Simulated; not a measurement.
Cu: geometry relaxation (part 1 of 3)

System: Cu (slab, 13 atoms in the cell).
Method: DFT LDA, scalar-relativistic, plane waves, PAW, PAW set soft_1, no spin polarisation.

The structure derives from an entry of the Crystallography Open Database. The input holds or restrains some coordinates.

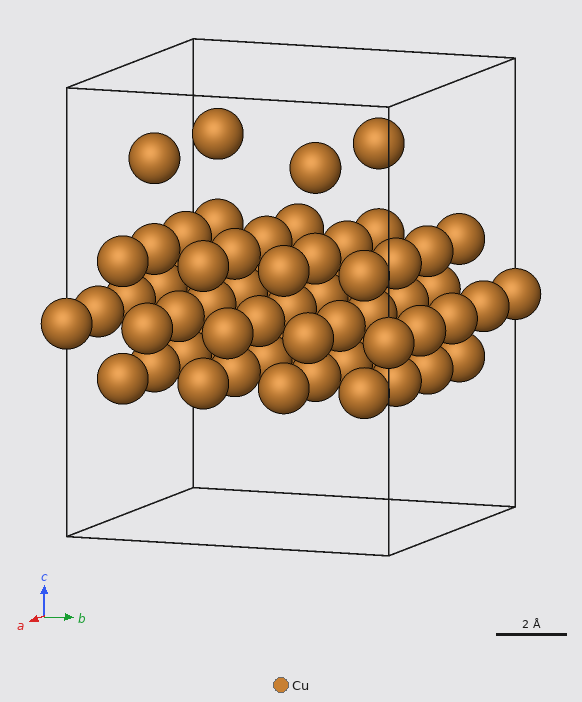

*The structure as given in the input (spheres-only view of the 2 × 2 repeat of the cell, with the vacuum cut short, seen slightly off an axis). An atom can appear more than once, as a periodic image.*

Key numbers:

```csv
quantity,value
outcome,converged under the restraints of the input
electrons treated,247
free energy,−85216.1143 eV
"work function, top face",4.24 eV
"work function, bottom face",4.85 eV
Fermi energy,2.194 eV
gap on the k-point mesh,none (metallic)
final volume,468.26 Å³
work function (upper face),4.24 eV
"largest force (length of the vector) at the end, held atoms and coordinates included",0.733 eV/Å
hardware,"4 threads of Arm Neoverse N1, 98 GiB of memory available, shared host"
wall time,4.6 min (CPU time 18 min)
peak memory,1.7 GiB
```

The program warns: the PAW datasets were made with another functional; the exchange-correlation potential is rough where the density is thin.

The input:
```yaml
crystal:
  lattice:
    - [4.9751540563, 0.0, 0.0]
    - [0.0, 4.9751540563, 0.0]
    - [0.0, 0.0, 18.9178854445]
  atoms:
    - { symbol: Cu, position: [0.25, 0.25, 0.2114401217] }
    - { symbol: Cu, position: [0.25, 0.75, 0.2114401217] }
    - { symbol: Cu, position: [0.75, 0.25, 0.2114401217] }
    - { symbol: Cu, position: [0.75, 0.75, 0.2114401217] }
    - { symbol: Cu, position: [0.0, 0.0, 0.3017752139] }
    - { symbol: Cu, position: [0.0, 0.5, 0.3017752139] }
    - { symbol: Cu, position: [0.5, 0.0, 0.3017752139] }
    - { symbol: Cu, position: [0.5, 0.5, 0.3017752139] }
    - { symbol: Cu, position: [0.25, 0.25, 0.3921096502] }
    - { symbol: Cu, position: [0.25, 0.75, 0.3921096502] }
    - { symbol: Cu, position: [0.75, 0.25, 0.3921096502] }
    - { symbol: Cu, position: [0.75, 0.75, 0.3921096502] }
    - { symbol: Cu, position: [0.25, 0.25, 0.5316601305] }
basis:
  ecutwfc: 420
kpoints:
  mp_grid: { grid: [6, 6, 1] }
hamiltonian:
  xc: lda
  pseudopotentials: { kind: paw, paw: { folder: soft_1 } }
scf:
  occupations: { method: gaussian, width: 0.1 }
output:
  forces: true
  eigenvalues: true
  write_density: true
  write_potential: true
  elf: true
  volumetric_format: npy
relax:
  adjacent_minimum: "off"
  f_tol: 0.025
  max_steps: 16
  constraints:
    - { sites: [0, 1, 2, 3, 4, 5, 6, 7, 8, 9, 10, 11] }
    - { sites: [12], fix: xy }
efield:
  axis: 3
  dipole_correction: true
  ramp_width: 0.04
```

Launch command:
```bash
dft run input.yaml --threads 4 --pin off --max-ram 12288MiB --backend cpu --events-out ev --progress --plain --runs-dir out
```

Log:
```
Warning: [file] the record states the generating functional pbe (its physics header spells it `PBE`), which answers neither for hamiltonian.xc's functional nor for the lda family's — results may be inconsistent (PPs are generated against a specific XC)
Engine: dft, aarch64-unknown-linux-gnu
Pseudopotentials: kind: paw
Pseudopotential: Cu, paw, valence charge 19, recommended cutoff 420 eV (normal), [file]
Functional definition: SPW92
  exchange = slater_x
  correlation = pw_c
Crystal: 13 atoms, lattice volume = 468.258 Å³
Basis set: ecut = 420 eV, 9195 PW (Γ)
Bands: 149, of which v1, the nominal top of the filled ones, is band 124 counted from 1 (123 counted from 0)
Symmetry: 8 space group operations
Space group: P4mm (ITA 99), of the structure as read, at distance tolerance 7.8e-5 Å
k-points: 10 of 36
Non-local potential: Cu, projectors of the file, l = 0: 3, l = 1: 2, l = 2: 3, l = 3: 1
PAW form: soft (Blöchl's): semilocal exchange-correlation on the pseudo side does not see the compensation charge
PAW frozen core: Cu, regenerated for the run's functional, and the local potential with it (the file was generated under x = pbe(κ = 0.804, μ = 0.2195149727645171), c = pbe(β = 0.06672455060314922))
PAW one-centre angular grid: Cu, 590 points (default); XC on 64 Gauss nodes
Initial density: superposition of atomic densities (neutral atoms: chi_scale 0, normalization atom)
Initial wavefunctions: pseudopotential atomic-orbital guess
Functional: x = slater, c = lda
SCF iter   1: F=—  HF=-85227.918777 eV  |F-HF|=—  |Δ(HF+E_count)|=         —  Δρ=1.52e-1  dr2=6.42e1  ethr=3.10e-3  p=0.000 e·Å  D=1.44e-5 V/Å  ΔV_dip=-0.00 eV  dr2_dipole=2.32e-2  V_vac-E_F(+/−)=4.77/4.77 eV  ⟨swp⟩=9.2  Hψ=7008  notcnv=0  defer=28
efield: sawtooth ramp at fractional position 0.8516 (placed from the atoms, in the widest stretch of the axis that holds none; the zero of the levels goes with the place), width 0.0400; the density the first Hamiltonian is built on has a dipole p = 0.000 e·Å; the dipole correction subtracts the counter field D = 1.44e-5 V/Å, which shifts the + side's vacuum level by -0.00 eV against the − side's; the planar-averaged density in the ramp window peaks in size at 1.3e-5 e/Å³
preconditioner: auto → LDOS  [metal: Δε(μ)=0.082 eV  Ē_g=7.228 eV  σ=0.100 eV  W_gap=0.43  n_scr=110 (ndim 8)  ℏωp=20.5 eV  f_vac=0.609  D(μ)=5.88/eV (n_scr^D=28)  β→1.0]
SCF iter   2: F=—  HF=-85303.527536 eV  |F-HF|=—  |Δ(HF+E_count)|=    7.56e1  Δρ=3.05e-1  dr2=2.53e2  ethr=3.10e-3  p=0.186 e·Å  D=7.19e-2 V/Å  ΔV_dip=-1.36 eV  dr2_dipole=2.94e0  V_vac-E_F(+/−)=2.03/3.39 eV  ⟨swp⟩=4.0  Hψ=4963  notcnv=0  defer=180  recentre
SCF iter   3: F=—  HF=-85216.151025 eV  |F-HF|=—  |Δ(HF+E_count)|=    8.74e1  Δρ=3.45e-2  dr2=3.67e0  ethr=3.10e-3  p=0.050 e·Å  D=1.92e-2 V/Å  ΔV_dip=-0.36 eV  dr2_dipole=4.24e-3  V_vac-E_F(+/−)=4.46/4.83 eV  ⟨swp⟩=4.0  Hψ=4198  notcnv=0  defer=193
SCF iter   4: F=—  HF=-85215.631653 eV  |F-HF|=—  |Δ(HF+E_count)|=   5.19e-1  Δρ=1.66e-2  dr2=7.15e-1  ethr=1.48e-3  p=0.044 e·Å  D=1.70e-2 V/Å  ΔV_dip=-0.32 eV  dr2_dipole=4.77e-3  V_vac-E_F(+/−)=4.47/4.79 eV  ⟨swp⟩=2.1  Hψ=2482  notcnv=0  defer=188
SCF iter   5: F=—  HF=-85215.502125 eV  |F-HF|=—  |Δ(HF+E_count)|=   1.30e-1  Δρ=3.90e-3  dr2=5.10e-2  ethr=2.89e-4  p=0.063 e·Å  D=2.45e-2 V/Å  ΔV_dip=-0.46 eV  dr2_dipole=1.81e-3  V_vac-E_F(+/−)=4.40/4.87 eV  ⟨swp⟩=2.0  Hψ=2466  notcnv=0  defer=191
SCF iter   6: F=—  HF=-85215.506451 eV  |F-HF|=—  |Δ(HF+E_count)|=   4.33e-3  Δρ=1.85e-3  dr2=1.02e-2  ethr=2.06e-5  p=0.062 e·Å  D=2.40e-2 V/Å  ΔV_dip=-0.45 eV  dr2_dipole=1.08e-3  V_vac-E_F(+/−)=4.40/4.85 eV  ⟨swp⟩=2.5  Hψ=2064  notcnv=0  defer=191
SCF iter   7: F=—  HF=-85215.506859 eV  |F-HF|=—  |Δ(HF+E_count)|=   4.08e-4  Δρ=1.11e-3  dr2=5.10e-3  ethr=4.13e-6  p=0.067 e·Å  D=2.57e-2 V/Å  ΔV_dip=-0.49 eV  dr2_dipole=8.33e-4  V_vac-E_F(+/−)=4.38/4.86 eV  ⟨swp⟩=3.0  Hψ=2471  notcnv=0  defer=191
SCF iter   8: F=—  HF=-85215.506769 eV  |F-HF|=—  |Δ(HF+E_count)|=   9.01e-5  Δρ=3.75e-4  dr2=8.83e-4  ethr=2.06e-6  p=0.068 e·Å  D=2.61e-2 V/Å  ΔV_dip=-0.49 eV  dr2_dipole=1.76e-4  V_vac-E_F(+/−)=4.37/4.86 eV  ⟨swp⟩=2.0  Hψ=1789  notcnv=0  defer=191
SCF iter   9: F=—  HF=-85215.506800 eV  |F-HF|=—  |Δ(HF+E_count)|=   3.10e-5  Δρ=1.24e-4  dr2=7.84e-5  ethr=3.57e-7  p=0.068 e·Å  D=2.64e-2 V/Å  ΔV_dip=-0.50 eV  dr2_dipole=3.68e-6  V_vac-E_F(+/−)=4.36/4.85 eV  ⟨swp⟩=2.0  Hψ=1925  notcnv=0  defer=191
SCF iter  10: F=-85215.506828 eV  HF=-85215.506809 eV  |F-HF|=1.92e-5  |Δ(HF+E_count)|=   9.08e-6  Δρ=3.64e-5  dr2=6.28e-6  ethr=6.33e-9  p=0.068 e·Å  D=2.64e-2 V/Å  ΔV_dip=-0.50 eV  dr2_dipole=5.47e-7  V_vac-E_F(+/−)=4.35/4.85 eV  ⟨swp⟩=22.5  Hψ=16886  notcnv=0
SCF 1 converged in 10 iterations: F = -85215.506828 eV  dr2 = 6.28e-6
  greatest PAW one-centre occupation: 1.001 electrons in one spin orbital (limit 2), on the Cu atom at site 12 (counted from 0), in its partial waves of l = 0
relax step   1: F+E_penalty+E_count = -85215.50682790 eV  Δ(F+E_penalty+E_count) = +0.000e0 eV  max|allowed force component| = 1.745e0 eV/Å  Δτ_max = 0.0000 Å  (10 SCF iters, dr2 threshold 1.56e-5 eV, accepted)
Initial density: handed on by an earlier stage of this run
Initial wavefunctions: those handed on with the density
iter 1 solved again at ethr=1.15e-4 eV; its pass at ethr=3.10e-3 eV (dr2=2.83e-1 eV) is discarded
SCF iter   1: F=—  HF=-85215.864169 eV  |F-HF|=—  |Δ(HF+E_count)|=         —  Δρ=7.10e-3  dr2=2.86e-1  ethr=1.15e-4  p=0.068 e·Å  D=2.64e-2 V/Å  ΔV_dip=-0.50 eV  dr2_dipole=4.83e-2  V_vac-E_F(+/−)=4.34/4.84 eV  ⟨swp⟩=1.5  Hψ=4581  notcnv=0  defer=186
efield: sawtooth ramp at fractional position 0.8516 (handed on by an earlier solve), width 0.0400; the density the first Hamiltonian is built on has a dipole p = 0.068 e·Å; the dipole correction subtracts the counter field D = 2.64e-2 V/Å, which shifts the + side's vacuum level by -0.50 eV against the − side's; the planar-averaged density in the ramp window peaks in size at 2.0e-5 e/Å³
preconditioner: auto → LDOS  [metal: Δε(μ)=0.091 eV  Ē_g=7.920 eV  σ=0.100 eV  W_gap=0.47  n_scr=110 (ndim 8)  ℏωp=20.5 eV  f_vac=0.612  D(μ)=5.79/eV (n_scr^D=28)  β→1.0]
SCF iter   2: F=—  HF=-85215.879950 eV  |F-HF|=—  |Δ(HF+E_count)|=   1.58e-2  Δρ=8.56e-3  dr2=2.06e-1  ethr=1.15e-4  p=0.072 e·Å  D=2.77e-2 V/Å  ΔV_dip=-0.52 eV  dr2_dipole=9.03e-3  V_vac-E_F(+/−)=4.33/4.85 eV  ⟨swp⟩=3.0  Hψ=2525  notcnv=0  defer=186
SCF iter   3: F=—  HF=-85215.837139 eV  |F-HF|=—  |Δ(HF+E_count)|=   4.28e-2  Δρ=2.26e-3  dr2=2.24e-2  ethr=8.36e-5  p=0.077 e·Å  D=2.98e-2 V/Å  ΔV_dip=-0.56 eV  dr2_dipole=3.52e-3  V_vac-E_F(+/−)=4.29/4.85 eV  ⟨swp⟩=2.0  Hψ=2830  notcnv=0  defer=186
SCF iter   4: F=—  HF=-85215.835358 eV  |F-HF|=—  |Δ(HF+E_count)|=   1.78e-3  Δρ=1.22e-3  dr2=4.40e-3  ethr=9.09e-6  p=0.079 e·Å  D=3.04e-2 V/Å  ΔV_dip=-0.58 eV  dr2_dipole=1.04e-4  V_vac-E_F(+/−)=4.27/4.85 eV  ⟨swp⟩=3.0  Hψ=2468  notcnv=0  defer=186
SCF iter   5: F=—  HF=-85215.834824 eV  |F-HF|=—  |Δ(HF+E_count)|=   5.34e-4  Δρ=5.13e-4  dr2=6.79e-4  ethr=1.78e-6  p=0.079 e·Å  D=3.03e-2 V/Å  ΔV_dip=-0.57 eV  dr2_dipole=1.31e-6  V_vac-E_F(+/−)=4.27/4.85 eV  ⟨swp⟩=2.1  Hψ=2499  notcnv=0  defer=186
SCF iter   6: F=—  HF=-85215.834904 eV  |F-HF|=—  |Δ(HF+E_count)|=   8.02e-5  Δρ=1.27e-4  dr2=5.54e-5  ethr=4.05e-8  p=0.078 e·Å  D=3.01e-2 V/Å  ΔV_dip=-0.57 eV  dr2_dipole=3.34e-7  V_vac-E_F(+/−)=4.28/4.85 eV  ⟨swp⟩=20.7  Hψ=17261  notcnv=0
SCF iter   7: F=-85215.834982 eV  HF=-85215.834972 eV  |F-HF|=9.51e-6  |Δ(HF+E_count)|=   6.82e-5  Δρ=6.95e-5  dr2=1.39e-5  ethr=2.24e-8  p=0.077 e·Å  D=2.99e-2 V/Å  ΔV_dip=-0.56 eV  dr2_dipole=1.60e-6  V_vac-E_F(+/−)=4.28/4.85 eV  ⟨swp⟩=16.7  Hψ=14791  notcnv=0
SCF 2 converged in 7 iterations: F = -85215.834982 eV  dr2 = 1.39e-5
relax step   2: F+E_penalty+E_count = -85215.83498178 eV  Δ(F+E_penalty+E_count) = -3.282e-1 eV  max|allowed force component| = 1.556e0 eV/Å  Δτ_max = 0.1950 Å  (7 SCF iters, dr2 threshold 1.00e-4 eV, accepted)
SCF iter   1: F=—  HF=-85216.112515 eV  |F-HF|=—  |Δ(HF+E_count)|=         —  Δρ=8.09e-3  dr2=3.43e-1  ethr=1.16e-3  p=0.077 e·Å  D=2.99e-2 V/Å  ΔV_dip=-0.56 eV  dr2_dipole=5.36e-2  V_vac-E_F(+/−)=4.26/4.83 eV  ⟨swp⟩=4.3  Hψ=3032  notcnv=0  defer=183
efield: sawtooth ramp at fractional position 0.8516 (handed on by an earlier solve), width 0.0400; the density the first Hamiltonian is built on has a dipole p = 0.077 e·Å; the dipole correction subtracts the counter field D = 2.99e-2 V/Å, which shifts the + side's vacuum level by -0.56 eV against the − side's; the planar-averaged density in the ramp window peaks in size at 2.0e-5 e/Å³
preconditioner: auto → LDOS  [insulator: Δε(μ)=0.099 eV  Ē_g=7.955 eV  σ=0.100 eV  W_gap=0.51  n_scr=110 (ndim 8)  ℏωp=20.5 eV  f_vac=0.615  D(μ)=5.47/eV (n_scr^D=28)  ε∞_Penn≈7.7  β→1.0]
SCF iter   2: F=—  HF=-85216.120740 eV  |F-HF|=—  |Δ(HF+E_count)|=   8.23e-3  Δρ=8.68e-3  dr2=2.02e-1  ethr=1.39e-4  p=0.074 e·Å  D=2.86e-2 V/Å  ΔV_dip=-0.54 eV  dr2_dipole=6.67e-3  V_vac-E_F(+/−)=4.33/4.88 eV  ⟨swp⟩=3.0  Hψ=2947  notcnv=0  defer=184
SCF iter   3: F=—  HF=-85216.075956 eV  |F-HF|=—  |Δ(HF+E_count)|=   4.48e-2  Δρ=1.75e-3  dr2=1.39e-2  ethr=8.16e-5  p=0.083 e·Å  D=3.23e-2 V/Å  ΔV_dip=-0.61 eV  dr2_dipole=1.64e-3  V_vac-E_F(+/−)=4.26/4.87 eV  ⟨swp⟩=2.4  Hψ=2692  notcnv=0  defer=183
SCF iter   4: F=—  HF=-85216.075800 eV  |F-HF|=—  |Δ(HF+E_count)|=   1.56e-4  Δρ=1.02e-3  dr2=2.86e-3  ethr=5.61e-6  p=0.085 e·Å  D=3.28e-2 V/Å  ΔV_dip=-0.62 eV  dr2_dipole=2.02e-5  V_vac-E_F(+/−)=4.23/4.85 eV  ⟨swp⟩=3.0  Hψ=2622  notcnv=0  defer=182
SCF iter   5: F=—  HF=-85216.075685 eV  |F-HF|=—  |Δ(HF+E_count)|=   1.14e-4  Δρ=5.68e-4  dr2=8.13e-4  ethr=1.16e-6  p=0.085 e·Å  D=3.27e-2 V/Å  ΔV_dip=-0.62 eV  dr2_dipole=4.08e-6  V_vac-E_F(+/−)=4.23/4.85 eV  ⟨swp⟩=2.5  Hψ=2505  notcnv=0  defer=182
SCF iter   6: F=—  HF=-85216.075779 eV  |F-HF|=—  |Δ(HF+E_count)|=   9.38e-5  Δρ=1.87e-4  dr2=9.69e-5  ethr=4.05e-8  p=0.084 e·Å  D=3.24e-2 V/Å  ΔV_dip=-0.61 eV  dr2_dipole=4.44e-6  V_vac-E_F(+/−)=4.24/4.85 eV  ⟨swp⟩=21.1  Hψ=17120  notcnv=0
SCF iter   7: F=-85216.075856 eV  HF=-85216.075854 eV  |F-HF|=1.74e-6  |Δ(HF+E_count)|=   7.48e-5  Δρ=7.62e-5  dr2=1.58e-5  ethr=3.92e-8  p=0.083 e·Å  D=3.21e-2 V/Å  ΔV_dip=-0.61 eV  dr2_dipole=1.88e-6  V_vac-E_F(+/−)=4.24/4.85 eV  ⟨swp⟩=17.0  Hψ=14815  notcnv=0
SCF 3 converged in 7 iterations: F = -85216.075856 eV  dr2 = 1.58e-5
relax step   3: F+E_penalty+E_count = -85216.07585568 eV  Δ(F+E_penalty+E_count) = -2.409e-1 eV  max|allowed force component| = 7.699e-1 eV/Å  Δτ_max = 0.1950 Å  (7 SCF iters, dr2 threshold 1.00e-4 eV, accepted)
SCF iter   1: F=—  HF=-85216.117550 eV  |F-HF|=—  |Δ(HF+E_count)|=         —  Δρ=6.60e-3  dr2=2.16e-1  ethr=8.77e-4  p=0.083 e·Å  D=3.21e-2 V/Å  ΔV_dip=-0.61 eV  dr2_dipole=2.81e-2  V_vac-E_F(+/−)=4.23/4.84 eV  ⟨swp⟩=4.3  Hψ=3086  notcnv=0  defer=181
efield: sawtooth ramp at fractional position 0.8516 (handed on by an earlier solve), width 0.0400; the density the first Hamiltonian is built on has a dipole p = 0.083 e·Å; the dipole correction subtracts the counter field D = 3.21e-2 V/Å, which shifts the + side's vacuum level by -0.61 eV against the − side's; the planar-averaged density in the ramp window peaks in size at 1.5e-5 e/Å³
preconditioner: auto → LDOS  [insulator: Δε(μ)=0.102 eV  Ē_g=7.993 eV  σ=0.100 eV  W_gap=0.52  n_scr=110 (ndim 8)  ℏωp=20.5 eV  f_vac=0.618  D(μ)=5.26/eV (n_scr^D=20)  ε∞_Penn≈7.6  β→1.0]
SCF iter   2: F=—  HF=-85216.122889 eV  |F-HF|=—  |Δ(HF+E_count)|=   5.34e-3  Δρ=7.50e-3  dr2=1.43e-1  ethr=8.73e-5  p=0.076 e·Å  D=2.95e-2 V/Å  ΔV_dip=-0.56 eV  dr2_dipole=2.02e-3  V_vac-E_F(+/−)=4.32/4.88 eV  ⟨swp⟩=3.0  Hψ=2955  notcnv=0  defer=179
SCF iter   3: F=—  HF=-85216.091663 eV  |F-HF|=—  |Δ(HF+E_count)|=   3.12e-2  Δρ=1.44e-3  dr2=6.65e-3  ethr=5.81e-5  p=0.086 e·Å  D=3.31e-2 V/Å  ΔV_dip=-0.63 eV  dr2_dipole=3.34e-4  V_vac-E_F(+/−)=4.25/4.87 eV  ⟨swp⟩=2.8  Hψ=2438  notcnv=0  defer=179
SCF iter   4: F=—  HF=-85216.091933 eV  |F-HF|=—  |Δ(HF+E_count)|=   2.71e-4  Δρ=6.80e-4  dr2=1.18e-3  ethr=2.69e-6  p=0.087 e·Å  D=3.36e-2 V/Å  ΔV_dip=-0.64 eV  dr2_dipole=5.05e-6  V_vac-E_F(+/−)=4.23/4.86 eV  ⟨swp⟩=3.0  Hψ=2858  notcnv=0  defer=178
SCF iter   5: F=—  HF=-85216.092073 eV  |F-HF|=—  |Δ(HF+E_count)|=   1.40e-4  Δρ=4.87e-4  dr2=6.20e-4  ethr=4.78e-7  p=0.086 e·Å  D=3.33e-2 V/Å  ΔV_dip=-0.63 eV  dr2_dipole=1.88e-5  V_vac-E_F(+/−)=4.23/4.86 eV  ⟨swp⟩=2.2  Hψ=2503  notcnv=0  defer=178
SCF iter   6: F=—  HF=-85216.092101 eV  |F-HF|=—  |Δ(HF+E_count)|=   2.80e-5  Δρ=1.89e-4  dr2=1.02e-4  ethr=2.51e-7  p=0.086 e·Å  D=3.31e-2 V/Å  ΔV_dip=-0.63 eV  dr2_dipole=8.31e-6  V_vac-E_F(+/−)=4.23/4.86 eV  ⟨swp⟩=2.0  Hψ=1942  notcnv=0  defer=178
SCF iter   7: F=-85216.092122 eV  HF=-85216.092138 eV  |F-HF|=1.57e-5  |Δ(HF+E_count)|=   3.62e-5  Δρ=8.29e-5  dr2=1.96e-5  ethr=4.05e-8  p=0.085 e·Å  D=3.29e-2 V/Å  ΔV_dip=-0.62 eV  dr2_dipole=1.80e-6  V_vac-E_F(+/−)=4.24/4.86 eV  ⟨swp⟩=19.6  Hψ=14801  notcnv=0
SCF 4 converged in 7 iterations: F = -85216.092122 eV  dr2 = 1.96e-5
```
